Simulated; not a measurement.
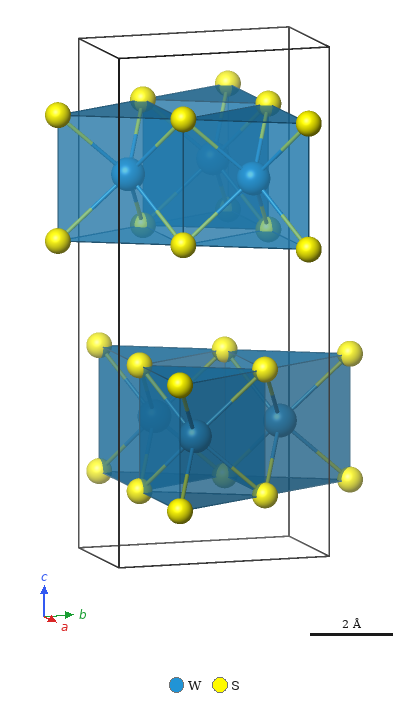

Fig. 1: The starting structure (polyhedral view of the cell 2 times as large as that of the calculation, set on its symmetry axes, seen slightly off an axis; polyhedra are completed across the faces of the cell). An atom can appear more than once, as a periodic image.

**Run report: WS₂, geometry relaxation (part 1 of 2)**

WS₂ (Cmcm, 6 atoms in the cell), computed with DFT PBEsol, scalar-relativistic, plane waves, PAW, no spin polarisation.

The structure derives from an entry of the Crystallography Open Database. It belongs to a series of runs on one base structure; here: mode 4 (19.6 1/cm) frozen in at 0.15 A; cell and atoms relaxed.

## Output
```
Engine: dft, x86_64-unknown-linux-gnu
Pseudopotentials: kind: paw
Pseudopotential: W, paw, valence charge 14, recommended cutoff 420 eV (normal), W.paw
Pseudopotential: S, paw, valence charge 6, recommended cutoff 420 eV (normal), S.paw
Functional definition: PBEsol
  exchange = pbesol_x
  correlation = pbesol_c
Crystal: 6 atoms, lattice volume = 108.794 Å³
Basis set: ecut = 420 eV, 2107 PW (Γ), exchange–correlation on 48×48×180 points (8 copies of the dense FFT grid, shifted against one another)
Bands: 32, of which v1, the nominal top of the filled ones, is band 26 counted from 1 (25 counted from 0)
Symmetry: 8 space group operations
Space group: Cmcm (ITA 63), of the structure as read, at distance tolerance 4.8e-5 Å
k-points: 86 of 288
Non-local potential: W, projectors of the file, l = 0: 3, l = 1: 2, l = 2: 2, l = 3: 1
Non-local potential: S, projectors of the file, l = 0: 2, l = 1: 2, l = 2: 2
PAW form: soft (Blöchl's): semilocal exchange-correlation on the pseudo side does not see the compensation charge
PAW frozen core: W, regenerated for the run's functional, and the local potential with it (the file was generated under x = pbe(κ = 0.804, μ = 0.2195149727645171), c = pbe(β = 0.06672455060314922))
PAW frozen core: S, regenerated for the run's functional, and the local potential with it (the file was generated under x = pbe(κ = 0.804, μ = 0.2195149727645171), c = pbe(β = 0.06672455060314922))
PAW one-centre angular grid: W, 590 points (default); XC on 64 Gauss nodes
PAW one-centre angular grid: S, 110 points (default); XC on 64 Gauss nodes
Initial density: superposition of atomic densities (neutral atoms: chi_scale 0, normalization atom), corrected by the library's trained network
Initial wavefunctions: pseudopotential atomic-orbital guess
Functional: x = pbesol(κ = 0.804, μ = 0.12345679012345678), c = pbesol(β = 0.046)
SCF iter   1: F=—  HF=-24058.170579 eV  |F-HF|=—  |Δ(HF+E_count)|=         —  Δρ=8.70e-3  dr2=1.53e-1  ethr=1.77e-3  ⟨swp⟩=6.3  Hψ=12890  notcnv=0
preconditioner: auto → Resta (q_TF=auto, 2.412 Å⁻¹)  ε∞=7.5  [insulator: Δε(μ)=1.093 eV  Ē_g=8.409 eV  σ=0.050 eV  W_gap=1.00  n_scr=26 (ndim 8)  ℏωp=21.4 eV  f_vac=0.028  D(μ)=0.00/eV (n_scr^D=0)  ε∞_Penn≈7.5]
SCF iter   2: F=—  HF=-24058.151126 eV  |F-HF|=—  |Δ(HF+E_count)|=   1.95e-2  Δρ=3.18e-3  dr2=5.39e-3  ethr=2.94e-4  ⟨swp⟩=2.5  Hψ=4195  notcnv=0  defer=131
SCF iter   3: F=—  HF=-24058.152482 eV  |F-HF|=—  |Δ(HF+E_count)|=   1.36e-3  Δρ=1.78e-3  dr2=1.65e-3  ethr=1.04e-5  ⟨swp⟩=2.2  Hψ=3726  notcnv=0  defer=131
SCF iter   4: F=—  HF=-24058.153138 eV  |F-HF|=—  |Δ(HF+E_count)|=   6.56e-4  Δρ=7.28e-4  dr2=2.76e-4  ethr=3.18e-6  ⟨swp⟩=2.3  Hψ=4191  notcnv=0  defer=131
SCF iter   5: F=—  HF=-24058.153281 eV  |F-HF|=—  |Δ(HF+E_count)|=   1.43e-4  Δρ=1.53e-4  dr2=1.51e-5  ethr=5.31e-7  ⟨swp⟩=2.5  Hψ=4330  notcnv=0  defer=131
SCF iter   6: F=—  HF=-24058.153261 eV  |F-HF|=—  |Δ(HF+E_count)|=   2.03e-5  Δρ=1.77e-5  dr2=3.60e-7  ethr=2.91e-8  ⟨swp⟩=2.0  Hψ=3933  notcnv=0  defer=131
SCF iter   7: F=-24058.153261 eV  HF=-24058.153261 eV  |F-HF|=2.14e-9  |Δ(HF+E_count)|=   2.43e-7  Δρ=2.53e-6  dr2=8.25e-9  ethr=1.92e-10  ⟨swp⟩=14.9  Hψ=22505  notcnv=0
SCF 1 converged in 7 iterations: F = -24058.153261 eV  dr2 = 8.25e-9
  greatest PAW one-centre occupation: 1.000 electrons in one spin orbital (limit 2), on the W atom at site 1 (counted from 0), in its partial waves of l = 0
relax step   1: F+E_penalty+E_count = -24058.15326112 eV  Δ(F+E_penalty+E_count) = +0.000e0 eV  max|allowed force component| = 3.481e-2 eV/Å  Δτ_max = 0.0000 Å  P = +0.048 GPa  Ω = 108.794 Å³  (7 SCF iters, dr2 threshold 1.00e-7 eV, accepted)
Crystal: 6 atoms, lattice volume = 109.479 Å³
Basis set: ecut = 420 eV, 2143 PW (Γ), exchange–correlation on 48×48×180 points (8 copies of the dense FFT grid, shifted against one another)
Initial density: handed on by an earlier stage of this run
Initial wavefunctions: those handed on with the density
iter 1 solved again at ethr=1.40e-4 eV; its pass at ethr=3.10e-3 eV (dr2=7.29e-2 eV) is discarded
SCF iter   1: F=—  HF=-24058.170280 eV  |F-HF|=—  |Δ(HF+E_count)|=         —  Δρ=1.25e-2  dr2=7.09e-2  ethr=1.40e-4  ⟨swp⟩=1.5  Hψ=15219  notcnv=0
preconditioner: auto → Resta (q_TF=auto, 2.410 Å⁻¹)  ε∞=7.3  [insulator: Δε(μ)=1.123 eV  Ē_g=8.477 eV  σ=0.050 eV  W_gap=1.00  n_scr=26 (ndim 8)  ℏωp=21.3 eV  f_vac=0.024  D(μ)=0.00/eV (n_scr^D=0)  ε∞_Penn≈7.3]
SCF iter   2: F=—  HF=-24058.162531 eV  |F-HF|=—  |Δ(HF+E_count)|=   7.75e-3  Δρ=7.00e-3  dr2=2.29e-2  ethr=1.36e-4  ⟨swp⟩=1.0  Hψ=2752  notcnv=0
SCF iter   3: F=—  HF=-24058.159369 eV  |F-HF|=—  |Δ(HF+E_count)|=   3.16e-3  Δρ=4.90e-4  dr2=3.26e-4  ethr=4.40e-5  ⟨swp⟩=2.2  Hψ=4243  notcnv=0  defer=2
SCF iter   4: F=—  HF=-24058.159356 eV  |F-HF|=—  |Δ(HF+E_count)|=   1.23e-5  Δρ=2.16e-4  dr2=4.52e-5  ethr=6.28e-7  ⟨swp⟩=2.5  Hψ=4286  notcnv=0
SCF iter   5: F=—  HF=-24058.159307 eV  |F-HF|=—  |Δ(HF+E_count)|=   4.96e-5  Δρ=6.63e-5  dr2=3.58e-6  ethr=8.69e-8  ⟨swp⟩=2.3  Hψ=3839  notcnv=0
SCF iter   6: F=—  HF=-24058.159308 eV  |F-HF|=—  |Δ(HF+E_count)|=   1.59e-6  Δρ=1.52e-5  dr2=2.39e-7  ethr=6.88e-9  ⟨swp⟩=2.4  Hψ=4116  notcnv=0
SCF iter   7: F=-24058.159309 eV  HF=-24058.159309 eV  |F-HF|=5.83e-9  |Δ(HF+E_count)|=   1.76e-7  Δρ=2.37e-6  dr2=1.38e-8  ethr=1.46e-10  ⟨swp⟩=10.8  Hψ=20487  notcnv=0
SCF 2 converged in 7 iterations: F = -24058.159309 eV  dr2 = 1.38e-8
relax step   2: F+E_penalty+E_count = -24058.15930866 eV  Δ(F+E_penalty+E_count) = -6.048e-3 eV  max|allowed force component| = 2.056e-2 eV/Å  Δτ_max = 0.1328 Å  P = -0.032 GPa  Ω = 109.479 Å³  energy of the carried Pulay correction = -1.079e-4 eV  (7 SCF iters, dr2 threshold 7.57e-8 eV, accepted)
Crystal: 6 atoms, lattice volume = 108.925 Å³
Basis set: ecut = 420 eV, 2111 PW (Γ), exchange–correlation on 48×48×180 points (8 copies of the dense FFT grid, shifted against one another)
iter 1 solved again at ethr=9.50e-6 eV; its pass at ethr=3.10e-3 eV (dr2=4.94e-3 eV) is discarded
SCF iter   1: F=—  HF=-24058.160209 eV  |F-HF|=—  |Δ(HF+E_count)|=         —  Δρ=3.30e-3  dr2=5.01e-3  ethr=9.50e-6  ⟨swp⟩=2.4  Hψ=15155  notcnv=0
preconditioner: auto → Resta (q_TF=auto, 2.412 Å⁻¹)  ε∞=7.3  [insulator: Δε(μ)=1.111 eV  Ē_g=8.480 eV  σ=0.050 eV  W_gap=1.00  n_scr=26 (ndim 8)  ℏωp=21.3 eV  f_vac=0.022  D(μ)=0.00/eV (n_scr^D=0)  ε∞_Penn≈7.3]
SCF iter   2: F=—  HF=-24058.159627 eV  |F-HF|=—  |Δ(HF+E_count)|=   5.82e-4  Δρ=1.84e-3  dr2=1.60e-3  ethr=9.50e-6  ⟨swp⟩=1.0  Hψ=2752  notcnv=0
SCF iter   3: F=—  HF=-24058.159407 eV  |F-HF|=—  |Δ(HF+E_count)|=   2.20e-4  Δρ=1.44e-4  dr2=2.96e-5  ethr=3.08e-6  ⟨swp⟩=2.5  Hψ=4413  notcnv=0
SCF iter   4: F=—  HF=-24058.159363 eV  |F-HF|=—  |Δ(HF+E_count)|=   4.36e-5  Δρ=6.53e-5  dr2=4.28e-6  ethr=5.69e-8  ⟨swp⟩=2.2  Hψ=3933  notcnv=0
SCF iter   5: F=—  HF=-24058.159363 eV  |F-HF|=—  |Δ(HF+E_count)|=   5.59e-7  Δρ=1.85e-5  dr2=4.67e-7  ethr=8.22e-9  ⟨swp⟩=2.2  Hψ=3933  notcnv=0
SCF iter   6: F=-24058.159364 eV  HF=-24058.159364 eV  |F-HF|=2.58e-8  |Δ(HF+E_count)|=   2.03e-7  Δρ=6.11e-6  dr2=5.97e-8  ethr=2.52e-10  ⟨swp⟩=10.7  Hψ=20439  notcnv=0
SCF 3 converged in 6 iterations: F = -24058.159364 eV  dr2 = 5.97e-8
relax step   3: F+E_penalty+E_count = -24058.15936372 eV  Δ(F+E_penalty+E_count) = -5.505e-5 eV  max|allowed force component| = 2.088e-2 eV/Å  Δτ_max = 0.0359 Å  P = +0.073 GPa  Ω = 108.925 Å³  energy of the carried Pulay correction = -2.071e-5 eV  (6 SCF iters, dr2 threshold 1.31e-7 eV, rejected (line search))
Crystal: 6 atoms, lattice volume = 109.096 Å³
iter 1 solved again at ethr=2.69e-6 eV; its pass at ethr=3.10e-3 eV (dr2=1.40e-3 eV) is discarded
SCF iter   1: F=—  HF=-24058.160055 eV  |F-HF|=—  |Δ(HF+E_count)|=         —  Δρ=1.74e-3  dr2=1.42e-3  ethr=2.69e-6  ⟨swp⟩=3.1  Hψ=15005  notcnv=0
preconditioner: auto → Resta (q_TF=auto, 2.411 Å⁻¹)  ε∞=7.3  [insulator: Δε(μ)=1.113 eV  Ē_g=8.476 eV  σ=0.050 eV  W_gap=1.00  n_scr=26 (ndim 8)  ℏωp=21.3 eV  f_vac=0.023  D(μ)=0.00/eV (n_scr^D=0)  ε∞_Penn≈7.3]
SCF iter   2: F=—  HF=-24058.159888 eV  |F-HF|=—  |Δ(HF+E_count)|=   1.68e-4  Δρ=9.69e-4  dr2=4.30e-4  ethr=2.69e-6  ⟨swp⟩=1.0  Hψ=2752  notcnv=0
SCF iter   3: F=—  HF=-24058.159831 eV  |F-HF|=—  |Δ(HF+E_count)|=   5.69e-5  Δρ=1.28e-4  dr2=4.09e-5  ethr=8.27e-7  ⟨swp⟩=2.5  Hψ=4381  notcnv=0
SCF iter   4: F=—  HF=-24058.159779 eV  |F-HF|=—  |Δ(HF+E_count)|=   5.18e-5  Δρ=4.23e-5  dr2=1.07e-6  ethr=7.86e-8  ⟨swp⟩=2.0  Hψ=3494  notcnv=0
SCF iter   5: F=—  HF=-24058.159781 eV  |F-HF|=—  |Δ(HF+E_count)|=   1.99e-6  Δρ=6.27e-6  dr2=6.11e-8  ethr=2.05e-9  ⟨swp⟩=2.1  Hψ=4200  notcnv=0
SCF iter   6: F=—  HF=-24058.159781 eV  |F-HF|=—  |Δ(HF+E_count)|=   2.92e-8  Δρ=1.68e-6  dr2=5.78e-9  ethr=1.17e-10  ⟨swp⟩=2.1  Hψ=4351  notcnv=0
SCF iter   7: F=—  HF=-24058.159781 eV  |F-HF|=—  |Δ(HF+E_count)|=   4.30e-9  Δρ=3.86e-7  dr2=5.40e-10  ethr=1.11e-11  ⟨swp⟩=2.0  Hψ=4036  notcnv=0
SCF iter   8: F=-24058.159781 eV  HF=-24058.159781 eV  |F-HF|=7.28e-12  |Δ(HF+E_count)|=  2.58e-10  Δρ=1.06e-7  dr2=2.22e-11  ethr=1.00e-12  ⟨swp⟩=7.2  Hψ=14549  notcnv=0
SCF 4 converged in 8 iterations: F = -24058.159781 eV  dr2 = 2.22e-11
relax step   4: F+E_penalty+E_count = -24058.15978119 eV  Δ(F+E_penalty+E_count) = -4.725e-4 eV  max|allowed force component| = 1.965e-3 eV/Å  Δτ_max = 0.0175 Å  P = -0.026 GPa  Ω = 109.096 Å³  energy of the carried Pulay correction = -4.765e-5 eV  (8 SCF iters, accepted)
Initial wavefunctions: pseudopotential atomic-orbital guess (no wavefunctions were taken with the density)
iter 1 solved again at ethr=2.52e-7 eV; its pass at ethr=3.10e-3 eV (dr2=1.31e-4 eV) is discarded
SCF iter   1: F=—  HF=-24058.159869 eV  |F-HF|=—  |Δ(HF+E_count)|=         —  Δρ=2.32e-5  dr2=1.65e-8  ethr=2.52e-7  ⟨swp⟩=3.2  Hψ=20357  notcnv=0
eigensolver tolerance schedule: the retry pair's looser diagonalisation over-reported the residual by 7929.09 of it (diagonalisation noise at 1.81 of the residual, at the tolerance the schedule requests for it); recorded, not acted on — ethr = c·dr2/N_el stays at c = 1.0e-1
preconditioner: auto → Resta (q_TF=auto, 2.411 Å⁻¹)  ε∞=7.3  [insulator: Δε(μ)=1.113 eV  Ē_g=8.475 eV  σ=0.050 eV  W_gap=1.00  n_scr=26 (ndim 8)  ℏωp=21.3 eV  f_vac=0.023  D(μ)=0.00/eV (n_scr^D=0)  ε∞_Penn≈7.3]
SCF iter   2: F=—  HF=-24058.159826 eV  |F-HF|=—  |Δ(HF+E_count)|=   4.33e-5  Δρ=1.18e-5  dr2=4.19e-9  ethr=3.18e-11  ⟨swp⟩=3.9  Hψ=7325  notcnv=0
SCF iter   3: F=—  HF=-24058.159827 eV  |F-HF|=—  |Δ(HF+E_count)|=   1.28e-6  Δρ=1.43e-6  dr2=4.26e-10  ethr=8.06e-12  ⟨swp⟩=2.0  Hψ=4277  notcnv=0
SCF iter   4: F=-24058.159827 eV  HF=-24058.159827 eV  |F-HF|=2.18e-11  |Δ(HF+E_count)|=   1.79e-8  Δρ=1.88e-7  dr2=3.04e-11  ethr=1.00e-12  ⟨swp⟩=8.3  Hψ=15932  notcnv=0
SCF 5 converged in 4 iterations: F = -24058.159827 eV  dr2 = 3.04e-11
relax step   5: F+E_penalty+E_count = -24058.15982722 eV  Δ(F+E_penalty+E_count) = -4.603e-5 eV  max|allowed force component| = 1.975e-3 eV/Å  Δτ_max = 0.0000 Å  P = -0.026 GPa  Ω = 109.096 Å³  stress off target by 5.92e-2 GPa  SCF on the basis re-selected at this cell (its energy is not comparable with the rows above)  (4 SCF iters)
```

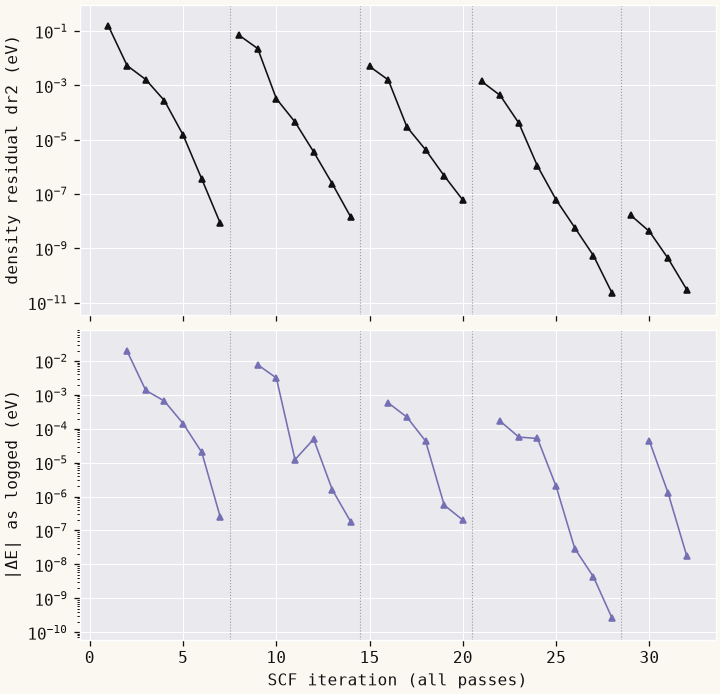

Fig. 2: Convergence of the self-consistent field: density residual dr2 and size of the energy change against the SCF iteration. The dotted lines part the SCF passes of the relaxation: geometry steps, rejected trials and re-solves on a re-selected basis. The 5 passes take 4 to 8 iterations each, 32 in all.

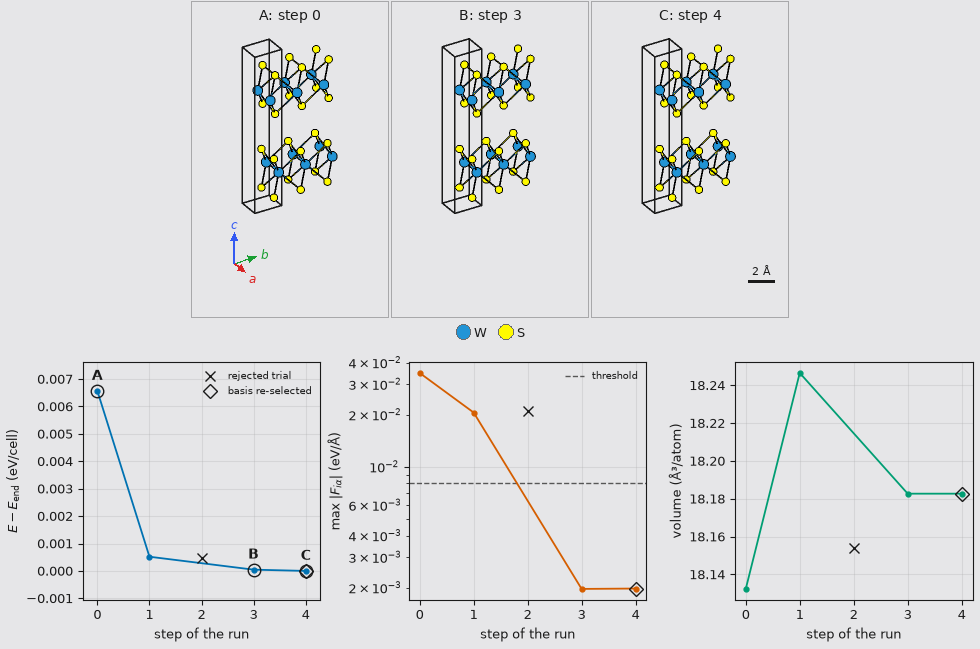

Fig. 3: Frames of the relaxation (ball-and-stick view of the cell of the calculation, repeated 2 × 3 × 1, seen slightly off an axis) above the curves, on which the letters mark them (the first geometry is step 0 here and step 1 in the log).

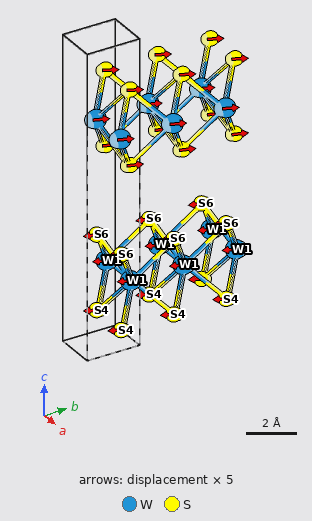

Fig. 4: Start (faint) and end (solid) with the displacements (without the part carried along by the change of the cell) as red arrows, magnified 5 times (ball-and-stick view of the cell of the calculation, repeated 2 × 3 × 1, seen slightly off an axis). Over 3 geometry steps the energy falls by 6.5 meV per cell of the calculation. The largest force component goes from 0.035 to 0.002 eV/Å. Pressure: 0.05 GPa at the start and −0.03 GPa at the end. The line search rejected the trial step at point 2 (counted from 0) and went back. The largest moves relative to the cell, 0.15 Å, are those of W1, W2, S3, S4, S5 and S6. By element the largest moves are W 0.15 Å, S 0.15 Å. Cell: a = b stay at 3.146 Å, c 12.692 → 12.727 Å (+0.3 %). Volume +0.3 %. The space group (tolerance 0.01 Å) goes from Cmcm (No. 63) to P6_3/mmc (No. 194). A last SCF at the same geometry on a re-selected plane-wave basis shifts the energy by next to nothing (0.0 meV per cell of the calculation). (Atoms are counted from 1 in the order of the input.)

Time and hardware: the PBEsol cell relaxation behind this (6 atoms in its input) took 29 s of wall time on 2 threads of Intel Xeon Platinum 8488C (Sapphire Rapids), with a peak memory of 0.62 GiB. Launch command: `dft run input.yaml --threads 2 --pin off --max-ram 5120MiB --backend cpu --events-out ev --progress --plain --runs-dir out`. The host was shared, so the time is rough. The program was a development build.
